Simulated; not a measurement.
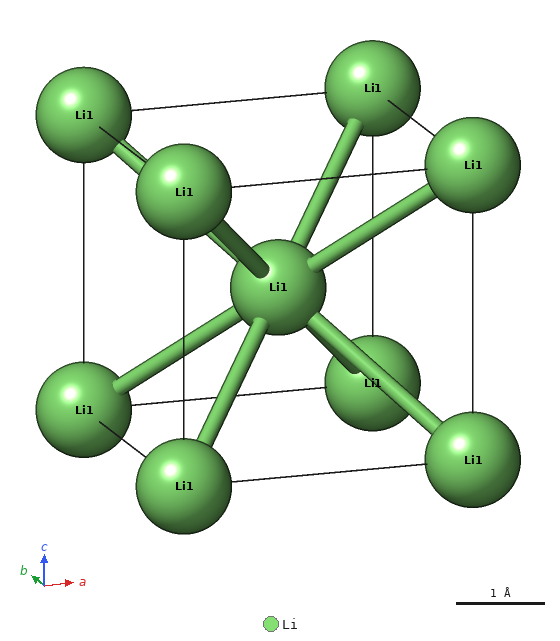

The starting point is a symmetric starting cell of Li. Style: ball-and-stick. Shown: the conventional cell (2 times the calculation's cell), slightly off an axis. Lengths and directions refer to the drawn axes.

Method: DFT PBE, scalar-relativistic, plane waves, PAW. Set-up: plane-wave cutoff 420 eV; k-point mesh 16 × 16 × 16; occupations gaussian; smearing width 0.1 eV; no spin polarisation.

Now this is done to it. All lengths are scaled by +1.9 % (volume +5.7 %), the atoms keeping their fractional coordinates. No relaxation follows. The starting cell wasn't computed here and needn't be at equilibrium, so the pressure needn't be due to the change alone.

### What does the calculation give for the changed structure?

The pressure is −1.3 GPa (not all of it need come from the change, since the unchanged cell can be under pressure at this level too). All forces vanish by symmetry. Some distances before and after: Li–Li 3.031 → 3.088 Å. The space group stays Im-3m (No. 229).

Drawn alike, the variant:

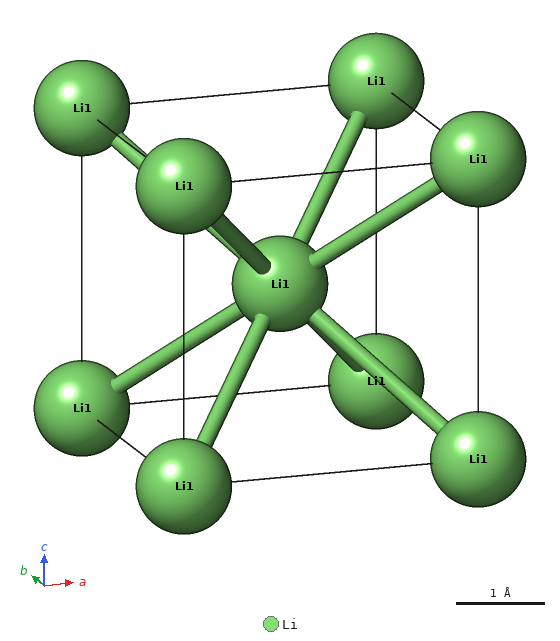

The PBE single point behind this took 1.4 s of wall time on one thread (processor not recorded). The program was a development build.
